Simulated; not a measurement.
# Run report: Ge16H2S, geometry relaxation (part 4 of 4)

Continued. System: Ge16H2S (slab, 19 atoms in the cell). Method: DFT PBE+D3(BJ), scalar-relativistic, plane waves, PAW, no spin polarisation; cutoff 420 eV, 3×3×1 k-mesh, Gaussian smearing of 0.1 eV. The structure derives from an entry of the Crystallography Open Database. The input holds or restrains some coordinates. It belongs to a series of runs on one base structure; here: 1 H2S a cell, upright, over a hollow Ge-Ge site.

Geometry of the input (Å; fractional positions):
```
8.0601  0.0000  0.0000
-4.0301  6.9803  0.0000
0.0000  0.0000  24.1396
Ge 0.6667  0.3333  0.3314
Ge 0.6667  0.8333  0.3314
Ge 0.1667  0.3333  0.3314
Ge 0.1667  0.8333  0.3314
Ge 0.5000  0.5000  0.3655
Ge 0.5000  0.0000  0.3655
Ge 0.0000  0.5000  0.3655
Ge 0.0000  0.0000  0.3655
Ge 0.0000  0.5000  0.4729
Ge 0.0000  0.0000  0.4729
Ge 0.5000  0.5000  0.4729
Ge 0.5000  0.0000  0.4729
Ge 0.8333  0.6667  0.5051
Ge 0.8333  0.1667  0.5051
Ge 0.3333  0.6667  0.5051
Ge 0.3333  0.1667  0.5051
S  0.7307  0.2576  0.6324
H  0.6667  0.3333  0.6744
H  0.6667  0.3333  0.5905
```

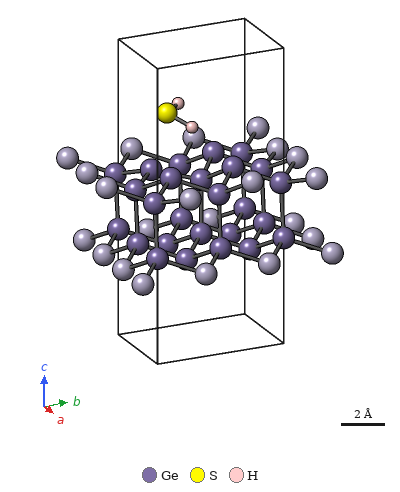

**Figure 1.** The geometry at step 24 of the log (ball-and-stick view of the cell of the calculation, with the vacuum cut short, seen slightly off an axis; neighbours outside the cell are drawn fainter).

Trajectory as extended XYZ, continued:
```
19
Lattice="8.0601 0.0000 0.0000 -4.0301 6.9803 0.0000 0.0000 0.0000 24.1396" Properties=species:S:1:pos:R:3:forces:R:3 step=5 energy=-69651.42376
Ge    4.0301    2.3268    8.0000    0.0030  -0.0030   0.1230
Ge    2.0150    5.8169    8.0000    0.0111  -0.0068   0.1166
Ge    0.0000    2.3268    8.0000    0.0127  -0.0059   0.1231
Ge   -2.0150    5.8169    8.0000    0.0043   0.0000   0.0999
Ge    2.0150    3.4901    8.8226   -0.0030   0.0015  -0.1301
Ge    4.0301    0.0000    8.8226   -0.0104  -0.0002  -0.1125
Ge   -2.0150    3.4901    8.8226   -0.0059   0.0098  -0.1123
Ge    0.0000    0.0000    8.8226   -0.0005   0.0002  -0.1195
Ge   -1.9894    3.4794   11.4165   -0.0024   0.0013  -0.0014
Ge    0.0268   -0.0228   11.4202   -0.0041   0.0005   0.0019
Ge    2.0339    3.4751   11.4174    0.0004  -0.0014   0.0017
Ge    4.0513   -0.0221   11.4178   -0.0030   0.0001   0.0018
Ge    4.0523    4.6335   12.2062    0.0010  -0.0040   0.0017
Ge    6.0702    1.1472   12.1743   -0.0033   0.0033   0.0092
Ge    0.0225    4.6367   12.2158   -0.0011   0.0002   0.0045
Ge    2.0380    1.1460   12.1993    0.0042   0.0012  -0.0014
S     4.5432    1.9454   15.2821   -0.0303   0.0056  -0.0005
H     3.7909    2.4778   16.2767    0.0106  -0.0033  -0.0112
H     3.7570    2.5155   14.3339    0.0167   0.0008   0.0053
19
Lattice="8.0601 0.0000 0.0000 -4.0301 6.9803 0.0000 0.0000 0.0000 24.1396" Properties=species:S:1:pos:R:3:forces:R:3 step=9 energy=-69651.43453
Ge    4.0301    2.3268    8.0000   -0.0012  -0.0057   0.1282
Ge    2.0150    5.8169    8.0000    0.0069   0.0020   0.0981
Ge    0.0000    2.3268    8.0000    0.0084  -0.0040   0.1363
Ge   -2.0150    5.8169    8.0000    0.0051   0.0065   0.1031
Ge    2.0150    3.4901    8.8226   -0.0017   0.0024  -0.1194
Ge    4.0301    0.0000    8.8226   -0.0029  -0.0034  -0.1126
Ge   -2.0150    3.4901    8.8226   -0.0039   0.0068  -0.1113
Ge    0.0000    0.0000    8.8226   -0.0020   0.0006  -0.1076
Ge   -2.0085    3.4778   11.4159   -0.0013  -0.0012  -0.0123
Ge    0.0010   -0.0323   11.4238   -0.0043  -0.0101   0.0019
Ge    2.0152    3.4703   11.4175   -0.0070  -0.0028  -0.0015
Ge    4.0377   -0.0292   11.4204   -0.0050  -0.0063   0.0058
Ge    4.0326    4.6252   12.2142   -0.0062  -0.0114   0.0226
Ge    6.0511    1.1481   12.1831    0.0022   0.0028   0.0086
Ge    0.0043    4.6303   12.2223    0.0042  -0.0051  -0.0015
Ge    2.0184    1.1377   12.1863    0.0093   0.0119   0.0040
S     4.2574    1.8224   15.2323   -0.3303   0.5920  -0.3165
H     3.7076    2.5665   16.2344    0.0959  -0.1416  -0.1117
H     3.8816    2.7850   14.3013    0.2337  -0.4335   0.3835
19
Lattice="8.0601 0.0000 0.0000 -4.0301 6.9803 0.0000 0.0000 0.0000 24.1396" Properties=species:S:1:pos:R:3:forces:R:3 step=12 energy=-69651.46420
Ge    4.0301    2.3268    8.0000   -0.0054  -0.0089   0.1397
Ge    2.0150    5.8169    8.0000    0.0047   0.0070   0.0642
Ge    0.0000    2.3268    8.0000   -0.0033  -0.0077   0.1506
Ge   -2.0150    5.8169    8.0000    0.0024   0.0040   0.1109
Ge    2.0150    3.4901    8.8226    0.0017   0.0135  -0.1112
Ge    4.0301    0.0000    8.8226    0.0129  -0.0052  -0.1208
Ge   -2.0150    3.4901    8.8226   -0.0023   0.0052  -0.0988
Ge    0.0000    0.0000    8.8226   -0.0075   0.0020  -0.1129
Ge   -2.0287    3.4615   11.4197   -0.0125   0.0088  -0.0435
Ge   -0.0271   -0.0549   11.4218    0.0102   0.0064   0.0205
Ge    1.9989    3.4737   11.4141   -0.0100  -0.0214   0.0045
Ge    4.0264   -0.0567   11.4170   -0.0253   0.0049   0.0195
Ge    4.0158    4.6123   12.2374    0.0112  -0.0187  -0.0028
Ge    6.0303    1.1328   12.1917    0.0218  -0.0151  -0.0243
Ge   -0.0172    4.6089   12.2412    0.0066   0.0052  -0.0153
Ge    1.9996    1.1289   12.1407    0.0383   0.0170   0.0215
S     4.0651    1.7525   15.0647   -0.0280   0.0145  -0.0039
H     3.5821    2.5393   16.0566   -0.0243  -0.0236   0.0475
H     4.1612    2.8312   14.2374    0.0090   0.0122  -0.0454
19
Lattice="8.0601 0.0000 0.0000 -4.0301 6.9803 0.0000 0.0000 0.0000 24.1396" Properties=species:S:1:pos:R:3:forces:R:3 step=16 energy=-69651.48089
Ge    4.0301    2.3268    8.0000    0.0003  -0.0176   0.1378
Ge    2.0150    5.8169    8.0000    0.0168   0.0031   0.0484
Ge    0.0000    2.3268    8.0000    0.0041  -0.0158   0.1605
Ge   -2.0150    5.8169    8.0000    0.0074  -0.0024   0.1191
Ge    2.0150    3.4901    8.8226   -0.0016   0.0249  -0.1241
Ge    4.0301    0.0000    8.8226    0.0199  -0.0023  -0.1120
Ge   -2.0150    3.4901    8.8226   -0.0117   0.0088  -0.1414
Ge    0.0000    0.0000    8.8226   -0.0178   0.0045  -0.0783
Ge   -1.9974    3.4334   11.4080    0.0024   0.0009  -0.0003
Ge    0.0253   -0.0845   11.4320   -0.0035   0.0000  -0.0004
Ge    2.0329    3.4609   11.4067    0.0042   0.0008   0.0073
Ge    4.0695   -0.0785   11.4166    0.0007  -0.0046  -0.0084
Ge    4.0544    4.5814   12.2492    0.0010   0.0022  -0.0021
Ge    6.0778    1.1056   12.1825    0.0012  -0.0010   0.0099
Ge    0.0128    4.5860   12.2316   -0.0054   0.0006   0.0033
Ge    2.0497    1.1185   12.1424    0.0059  -0.0058  -0.0076
S     3.7573    1.6851   15.0006   -0.1279   0.1486   0.1370
H     3.0323    2.4207   15.8953    0.1176  -0.1234  -0.1895
H     4.0029    2.7896   14.2316   -0.0140  -0.0215   0.0407
19
Lattice="8.0601 0.0000 0.0000 -4.0301 6.9803 0.0000 0.0000 0.0000 24.1396" Properties=species:S:1:pos:R:3:forces:R:3 step=20 energy=-69651.50236
Ge    4.0301    2.3268    8.0000    0.0038  -0.0220   0.1566
Ge    2.0150    5.8169    8.0000    0.0282  -0.0073  -0.0028
Ge    0.0000    2.3268    8.0000    0.0082  -0.0213   0.1757
Ge   -2.0150    5.8169    8.0000    0.0083  -0.0160   0.1588
Ge    2.0150    3.4901    8.8226   -0.0086   0.0580  -0.1424
Ge    4.0301    0.0000    8.8226    0.0464  -0.0039  -0.1361
Ge   -2.0150    3.4901    8.8226   -0.0172   0.0078  -0.1549
Ge    0.0000    0.0000    8.8226   -0.0435   0.0053  -0.0568
Ge   -1.9751    3.4135   11.4053    0.0069  -0.0079  -0.0184
Ge    0.0226   -0.1098   11.4392    0.0389   0.0401   0.0011
Ge    2.0581    3.4823   11.4010   -0.0031  -0.0432   0.0022
Ge    4.1291   -0.1162   11.4056   -0.0283   0.0239   0.0114
Ge    4.0890    4.5634   12.2739   -0.0016   0.0049  -0.0017
Ge    6.0982    1.0990   12.2274    0.0010  -0.0076  -0.0008
Ge    0.0258    4.5636   12.2586    0.0033   0.0025   0.0052
Ge    2.0857    1.1050   12.0314    0.0064  -0.0179   0.0517
S     3.3985    1.6771   14.9358   -0.2445   0.1770   0.0398
H     2.3772    2.4085   15.4748    0.2076  -0.1499  -0.1255
H     3.8209    2.7529   14.1997   -0.0121  -0.0224   0.0369
19
Lattice="8.0601 0.0000 0.0000 -4.0301 6.9803 0.0000 0.0000 0.0000 24.1396" Properties=species:S:1:pos:R:3:forces:R:3 step=24 energy=-69651.53792
Ge    4.0301    2.3268    8.0000    0.0108  -0.0276   0.1988
Ge    2.0150    5.8169    8.0000    0.0292  -0.0139  -0.0146
Ge    0.0000    2.3268    8.0000    0.0095  -0.0272   0.1982
Ge   -2.0150    5.8169    8.0000    0.0131  -0.0332   0.2151
Ge    2.0150    3.4901    8.8226   -0.0243   0.1162  -0.2075
Ge    4.0301    0.0000    8.8226    0.0864  -0.0078  -0.1417
Ge   -2.0150    3.4901    8.8226   -0.0197   0.0027  -0.1856
Ge    0.0000    0.0000    8.8226   -0.0847   0.0128  -0.0317
Ge   -1.9411    3.3919   11.3988   -0.0001  -0.0025  -0.0071
Ge    0.0269   -0.1509   11.4475   -0.0064  -0.0011  -0.0003
Ge    2.0862    3.4820   11.3801    0.0060   0.0063  -0.0100
Ge    4.1816   -0.1574   11.4067    0.0091  -0.0024   0.0059
Ge    4.1233    4.5265   12.2994   -0.0018  -0.0050   0.0087
Ge    6.1236    1.0857   12.2508    0.0036  -0.0073  -0.0076
Ge    0.0540    4.5313   12.2879    0.0005   0.0016   0.0065
Ge    2.1141    1.0805   11.9576   -0.0079  -0.0161  -0.0174
S     2.8542    1.6614   14.7461   -0.0347   0.0620  -0.0035
H     1.7733    2.4481   14.9852    0.0393  -0.0280  -0.0373
H     3.5157    2.7087   14.1470   -0.0277  -0.0297   0.0313
19
Lattice="8.0601 0.0000 0.0000 -4.0301 6.9803 0.0000 0.0000 0.0000 24.1396" Properties=species:S:1:pos:R:3:forces:R:3 step=28 energy=-69651.56395
Ge    4.0301    2.3268    8.0000    0.0196  -0.0378   0.2296
Ge    2.0150    5.8169    8.0000    0.0192  -0.0394  -0.0095
Ge    0.0000    2.3268    8.0000    0.0112  -0.0483   0.1811
Ge   -2.0150    5.8169    8.0000   -0.0012  -0.0689   0.2751
Ge    2.0150    3.4901    8.8226   -0.0684   0.1832  -0.3036
Ge    4.0301    0.0000    8.8226    0.1324   0.0040  -0.0879
Ge   -2.0150    3.4901    8.8226   -0.0144  -0.0118  -0.1921
Ge    0.0000    0.0000    8.8226   -0.1375   0.0451  -0.0328
Ge   -1.8567    3.3017   11.3857    0.0072   0.0023  -0.0061
Ge    0.0805   -0.2959   11.4314   -0.0012  -0.0070  -0.0006
Ge    2.1818    3.3924   11.3398    0.0148  -0.0026  -0.0214
Ge    4.2760   -0.2869   11.4148    0.0024  -0.0065   0.0018
Ge    4.2067    4.4008   12.3475   -0.0020  -0.0084   0.0080
Ge    6.2079    0.9902   12.2229    0.0032  -0.0072   0.0038
Ge    0.1471    4.4062   12.3132    0.0018  -0.0036  -0.0023
Ge    2.1775    0.9650   11.8700    0.0328   0.0284  -0.0134
S     2.3432    1.6528   14.5659   -0.0960   0.2621  -0.0720
H     1.2820    2.5099   14.3880    0.2210  -0.1441   0.0129
H     3.2267    2.6477   14.1824   -0.1445  -0.1396   0.0307
19
Lattice="8.0601 0.0000 0.0000 -4.0301 6.9803 0.0000 0.0000 0.0000 24.1396" Properties=species:S:1:pos:R:3:forces:R:3 step=31 energy=-69651.59659
Ge    4.0301    2.3268    8.0000    0.0229  -0.0098   0.2690
Ge    2.0150    5.8169    8.0000    0.0216  -0.0184  -0.0204
Ge    0.0000    2.3268    8.0000    0.0148  -0.0479   0.1595
Ge   -2.0150    5.8169    8.0000   -0.0395  -0.0508   0.3116
Ge    2.0150    3.4901    8.8226   -0.1667   0.2308  -0.3810
Ge    4.0301    0.0000    8.8226    0.1724  -0.0614  -0.0312
Ge   -2.0150    3.4901    8.8226   -0.0295  -0.0146  -0.1541
Ge    0.0000    0.0000    8.8226   -0.1770   0.0236  -0.0357
Ge   -1.6257    3.1927   11.3458    0.0282   0.0100  -0.0363
Ge    0.2822   -0.4152   11.3813    0.0344  -0.0184  -0.0149
Ge    2.4498    3.3136   11.2720    0.0466  -0.0361  -0.0229
Ge    4.5092   -0.3868   11.3926   -0.0031  -0.0006  -0.0229
Ge    4.4538    4.2947   12.3622   -0.0052   0.0074  -0.0209
Ge    6.4389    0.8888   12.2176    0.0094  -0.0120   0.0047
Ge    0.3881    4.2904   12.2633    0.0045   0.0025  -0.0224
Ge    2.3842    0.8694   11.7669    0.0430   0.0416  -0.0434
S     2.1686    1.5331   14.2861    0.1819   0.2727  -0.0105
H     1.2294    2.4851   13.9060    0.1024  -0.0564   0.0603
H     3.1723    2.4872   14.1520   -0.2609  -0.2623   0.0111
19
Lattice="8.0601 0.0000 0.0000 -4.0301 6.9803 0.0000 0.0000 0.0000 24.1396" Properties=species:S:1:pos:R:3:forces:R:3 step=35 energy=-69651.79407
Ge    4.0301    2.3268    8.0000    0.0688  -0.0835   0.0411
Ge    2.0150    5.8169    8.0000    0.1711  -0.0673  -0.3087
Ge    0.0000    2.3268    8.0000    0.1138  -0.0948  -0.0060
Ge   -2.0150    5.8169    8.0000    0.0947  -0.0147   0.0530
Ge    2.0150    3.4901    8.8226   -0.2638   0.3323  -0.0329
Ge    4.0301    0.0000    8.8226    0.0779  -0.0624   0.0137
Ge   -2.0150    3.4901    8.8226   -0.1933   0.1394   0.0796
Ge    0.0000    0.0000    8.8226   -0.3006   0.0106   0.1124
Ge   -0.9880    2.9047   11.0671    0.0677  -0.0457  -0.0517
Ge    0.7998   -0.6367   11.1568   -0.0193   0.0735  -0.0566
Ge    3.0283    3.1005   11.0794   -0.0611  -0.0277  -0.0724
Ge    5.0368   -0.5732   11.1596    0.0203  -0.0093   0.0146
Ge    5.0766    4.0625   12.0957    0.0582  -0.0422   0.0680
Ge    6.9599    0.6615   12.1201   -0.0105  -0.0223   0.0333
Ge    0.9395    4.0979   12.0656    0.0057   0.0433   0.0243
Ge    2.8856    0.6624   11.4997    0.1425  -0.0542   0.0999
S     2.4141    1.2833   14.1622   -0.0883   0.0674  -0.0478
H     1.6135    2.3339   13.7335    0.0740  -0.1151   0.0493
H     3.4836    2.1220   14.2082    0.0420  -0.0268  -0.0126
19
Lattice="8.0601 0.0000 0.0000 -4.0301 6.9803 0.0000 0.0000 0.0000 24.1396" Properties=species:S:1:pos:R:3:forces:R:3 step=39 energy=-69651.84049
Ge    4.0301    2.3268    8.0000    0.0932  -0.1588  -0.0842
Ge    2.0150    5.8169    8.0000    0.2487  -0.1245  -0.4483
Ge    0.0000    2.3268    8.0000    0.1753  -0.1270  -0.1882
Ge   -2.0150    5.8169    8.0000    0.1712   0.0035  -0.0717
Ge    2.0150    3.4901    8.8226   -0.2088   0.3168   0.1517
Ge    4.0301    0.0000    8.8226    0.0395  -0.0513   0.0859
Ge   -2.0150    3.4901    8.8226   -0.2299   0.1669   0.3011
Ge    0.0000    0.0000    8.8226   -0.2944  -0.0294   0.2304
Ge   -0.7580    2.7693   10.9292   -0.0223  -0.0142   0.0114
Ge    0.9751   -0.7177   11.0706   -0.0116  -0.0045  -0.0005
Ge    3.1647    2.9539   11.0087    0.0096   0.0049  -0.0023
Ge    5.2279   -0.6898   11.0510    0.0156   0.0167  -0.0059
Ge    5.2657    3.9345   11.9368    0.0075  -0.0025   0.0052
Ge    7.1181    0.5620   12.0816    0.0137  -0.0012   0.0051
Ge    1.1025    4.0059   12.0339   -0.0044   0.0012  -0.0045
Ge    3.0889    0.5181   11.4879   -0.0065   0.0083   0.0038
S     2.5285    1.1107   14.2055    0.0328   0.0249   0.0101
H     1.8083    2.2018   13.7812    0.0031  -0.0036   0.0004
H     3.6626    1.8576   14.2702   -0.0323  -0.0260   0.0006
```

Summary:

```json
{"quantity": "outcome", "value": "converged under the restraints of the input"}
{"quantity": "electrons treated", "value": "232"}
{"quantity": "free energy", "value": "−69651.8405 eV"}
{"quantity": "vacuum level above the Fermi level, top face", "value": "3.96 eV"}
{"quantity": "vacuum level above the Fermi level, bottom face", "value": "4.33 eV"}
{"quantity": "Fermi energy", "value": "−0.551 eV"}
{"quantity": "gap on the k-point mesh", "value": "0.22 eV"}
{"quantity": "final volume", "value": "1358.15 Å³"}
{"quantity": "work function (upper face)", "value": "3.96 eV"}
{"quantity": "largest force (length of the vector) at the end, held atoms and coordinates included", "value": "0.528 eV/Å"}
{"quantity": "hardware", "value": "4 threads of Intel Xeon (Granite Rapids), 32 GiB of memory available, shared host"}
{"quantity": "wall time", "value": "14 min (CPU time 52 min)"}
{"quantity": "peak memory", "value": "3.7 GiB"}
```

The program warns: the exchange-correlation potential is rough where the density is thin.
